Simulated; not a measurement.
System: rocksalt CsI, space group Fm-3m, 2 atoms in the primitive cell, in a cell relaxed beforehand; cubic a = 7.460 Å. Here all lengths are changed by ±0.5 %, and the atoms are carried along without relaxing. Method: LDA, all-electron LAPW, spin-orbit coupling, no magnetisation, 6×6×6 k mesh, fixed occupations.

Unstrained, the conduction levels that are followed lie 3.50 eV (Γ), 3.73 eV (X) and 5.47 eV (L) above the valence top at Γ.

### How will the band edges respond?

For each 1 % of strain: −66 meV at Γ, +55 meV at X and −48 meV at L. Over dlnV = 3 % that gives deformation potentials of −2.2 eV at Γ, +1.8 eV at X and −1.6 eV at L, against the valence top.

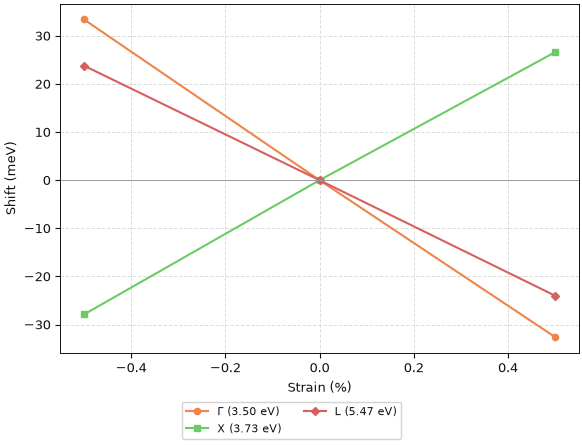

Shifts of the lowest conduction level at the points named, against the centre of the valence top at Γ (unstrained energies in the legend).

LDA, GGA and most meta-GGA functionals understate gaps. The usual form of CsI is CsCl-type.

Run times: 3 timed runs behind this (inputs of 2 atoms) took 55 s of wall time each, on one thread of Arm Neoverse V2. Launch command: `dft run input.yaml --threads 1 --pin off --max-ram 3072MiB --backend cpu --events-out ev --progress --plain --runs-dir out`. The hosts were shared, and the program was a development build.
